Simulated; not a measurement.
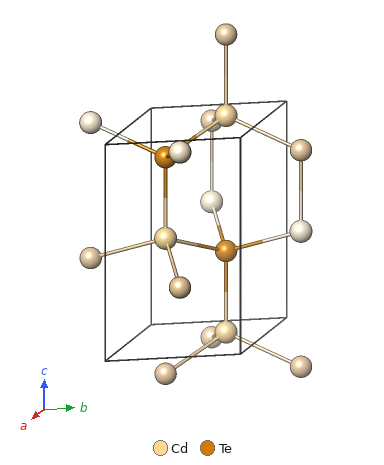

Shown here is a ball-and-stick view of the crystal, taken slightly off an axis. The conventional unit cell is outlined; an atom on or near a face, edge or corner is repeated at each equivalent position. Atoms outside the box are added where they are bonded to one inside, in fainter colours. Cell: a = 4.68 Å, b = 4.68 Å, c = 7.67 Å, α = 90.00°, β = 90.00°, γ = 120.00°.

It goes back to a structure listed in the Materials Project. Earlier steps of the study, as a rule a relaxation of our own, may have changed the cell and positions, so they can lie some per cent off the listed ones. An electronic-structure calculation with the program was run on it.

What can be read from this drawing?

Answer. The structure is one of CdTe. The atoms follow space group P6_3mc (No. 186); the Bravais lattice is primitive hexagonal. Prototype: wurtzite. One cell contains 2 Cd, 2 Te, 4 atoms in all. Cd is linked to four Te in a tetrahedral arrangement at about 2.9 Å. Te bonds to four Cd in a tetrahedral arrangement at about 2.9 Å. The bonds build a three-dimensional framework.

The calculation: DFT PBE, scalar-relativistic, plane waves, PAW, with an energy cutoff of 420 eV, a 6×6×4 sampling of the Brillouin zone, Gaussian smearing of 0.02 eV, no spin polarisation.

What does the calculation say: metal or gapped?

Answer. A semiconductor at this level, with a gap of 0.61 eV, direct.

What net charge does each kind of atom have (Bader)?

Answer. Cd +0.53 e; Te -0.53 e.

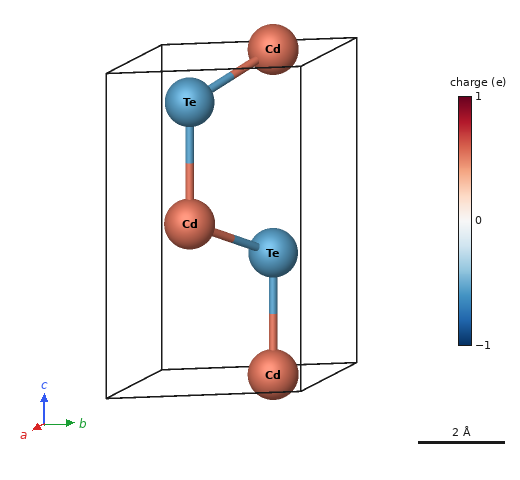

The atoms coloured by those charges. The run's cell of 4 atoms is drawn.

Do the forces and the stress vanish for this geometry?

Answer. Yes. All forces vanish to within 0.01 eV/Å. The pressure is 0.0 GPa, close to zero.

Timing: the PBE single point behind this (4 atoms in its input) took 3.1 min (wall time) on one thread of Intel Xeon at 2.5 GHz (Skylake/Cascade Lake), with a peak memory of 0.7 GiB. Command: `dft run input.yaml --threads 1 --pin off --max-ram 2560MiB --backend cpu --events-out ev --progress --plain --runs-dir out`. The host was shared with other jobs. The program was a development build.
